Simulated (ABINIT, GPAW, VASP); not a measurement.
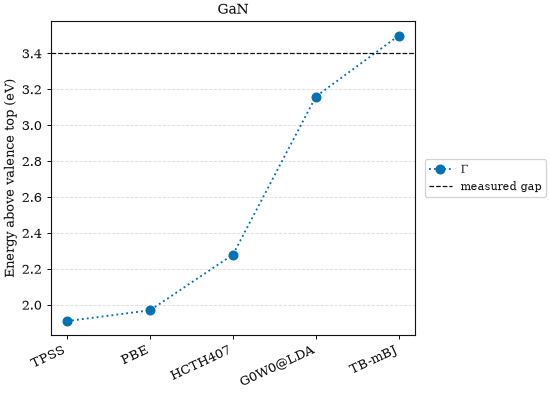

Lowest conduction level at Γ, counted from the valence-band top at Γ, by several methods on one cell of wurtzite GaN, space group P6_3mc (No. 186), 4 atoms in the cell; a = 3.180 Å, c = 5.166 Å (hexagonal axes). All runs are without spin-orbit coupling and carry no moments. The cell is at 7 GPa in PBE. The dashed line is the measured gap, 3.40 eV at 300 K (arXiv:1710.05670).

How far does each method lie from the measured gap?

The misses are −1.49 eV for TPSS, −1.43 eV for PBE, −1.12 eV for HCTH407, −0.24 eV for G0W0@LDA and +0.10 eV for TB-mBJ. The measured value also holds zero-point and thermal shifts and spin-orbit coupling, which these runs lack.

How do the methods rank at Γ?

From low to high: TPSS 1.91, PBE 1.97, HCTH407 2.28, G0W0@LDA 3.16, TB-mBJ 3.50 eV.

| method | program | Γ (eV) |
| --- | --- | --- |
| TPSS | VASP | 1.91 |
| PBE | VASP | 1.97 |
| HCTH407 | ABINIT | 2.28 |
| G0W0@LDA | VASP | 3.16 |
| TB-mBJ | GPAW | 3.50 |

Settings. TPSS: VASP PAW PBE potentials, release 64 (Ga_d, N), 10×10×5 k mesh, 520 eV cutoff, Fermi-Dirac smearing of 0.05 eV (VASP 6.6.1). PBE: VASP PAW PBE potentials, release 64 (Ga_d, N), 10×10×5 k mesh, 520 eV cutoff, Gaussian smearing of 0.028 eV (VASP). HCTH407: JTH PAW PBE v2.0, 10×10×5 k mesh, 680 eV cutoff, Fermi-Dirac smearing of 0.05 eV (ABINIT). G0W0@LDA: LDA, VASP PAW LDA potentials, release 64 (Ga_d_GW, N_GW), 5×5×3 k mesh, 450 eV cutoff, Gaussian smearing of 0.01 eV (VASP 6.6.1), G0W0 with cutoff of the response function 120 eV, frequency points 64, empty bands 79 and GW iterations 1. TB-mBJ: GPAW PAW data sets for LDA (gpaw-data 1.2.1), 8×8×4 k mesh, 800 eV cutoff, Fermi-Dirac smearing of 0.05 eV (GPAW 26.7.0).

These are five of the 20 methods that were run on this cell. Runs that lie over 0.07 eV from the median of the programs for their method weren't drawn. The runs come from different programs and meshes, which adds differences of its own. TPSS, HCTH407 and TB-mBJ: the PAW data sets were made with another functional. LDA, GGA and most meta-GGA functionals understate gaps. G0W0@LDA: the k mesh is coarse, so the values aren't converged. G0W0@LDA: bands, screening cutoff and mesh are small and nothing is extrapolated, so the quasiparticle values aren't converged. TB-mBJ: this is a model potential built to give gaps, with no total energy. TB-mBJ: the potentials hold the d shell of Ga in the core, which widens gaps. The GW values are at finite bands, cutoffs and mesh, short of the basis limit.

Timing (inputs of 4 atoms): TB-mBJ single point in GPAW, 4.9 min on one thread. The hosts were shared with other jobs, which can slow a run.
